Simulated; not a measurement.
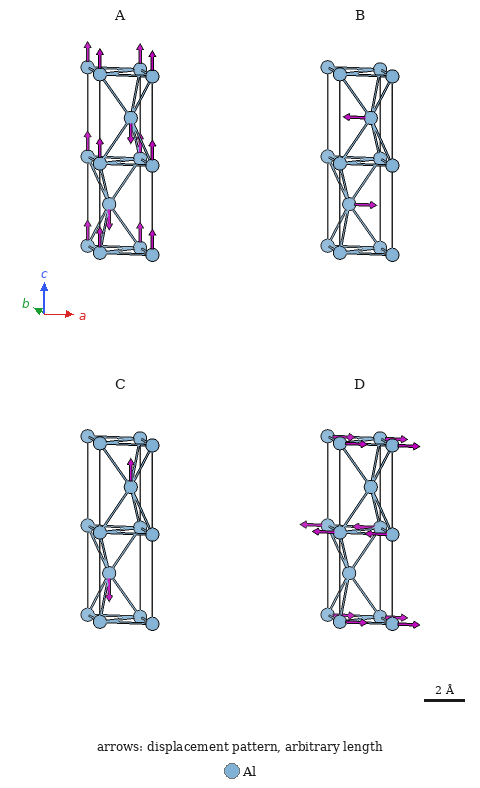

Four optical modes of a crystal of Al relaxed at 7 GPa at the zone centre, in no order (one member of each degenerate set). Displacements are drawn as purple arrows; their common scale and sign are arbitrary. A ball-and-stick model of the cell of the calculation, seen slightly off an axis.

Level of theory: DFT PBE+D3(BJ), scalar-relativistic, plane waves, PAW. (plane-wave cutoff 420 eV; k-point mesh 18 × 18 × 6; occupations fermi dirac; smearing width 0.15 eV; target pressure 7 GPa; no spin polarisation)

The frequencies depend somewhat on the k-mesh and the smearing.

> Rank the modes by frequency, softest first.

D (107 cm⁻¹), B (134 cm⁻¹), C (269 cm⁻¹), A (386 cm⁻¹). D, E₂u: The Al (2c) atoms stay at rest; all motion is along a; atoms of one kind move against one another, with no net shift of their sublattice. B, E₂g: The Al (2a) atoms stay at rest; all motion is along a; atoms of one kind move against one another, with no net shift of their sublattice. C, B₁g: The Al (2a) atoms stay at rest; all motion is along c; atoms of one kind move against one another, with no net shift of their sublattice. A, A₂u: The Al (2a) sublattice moves against the Al (2c) sublattice, along c. The crystal is metallic in this run.

Timing: the PBE+D3(BJ) phonon run behind this took 1.9 min on one thread of Intel Xeon Platinum 8259CL (Skylake/Cascade Lake), with a peak memory of 1.5 GiB. The command was `dft run input.yaml --threads 1 --pin off --max-ram 3072MiB --backend cpu --events-out ev --progress --plain --runs-dir out`. The host was shared, so the time is rough. The program was a development build.
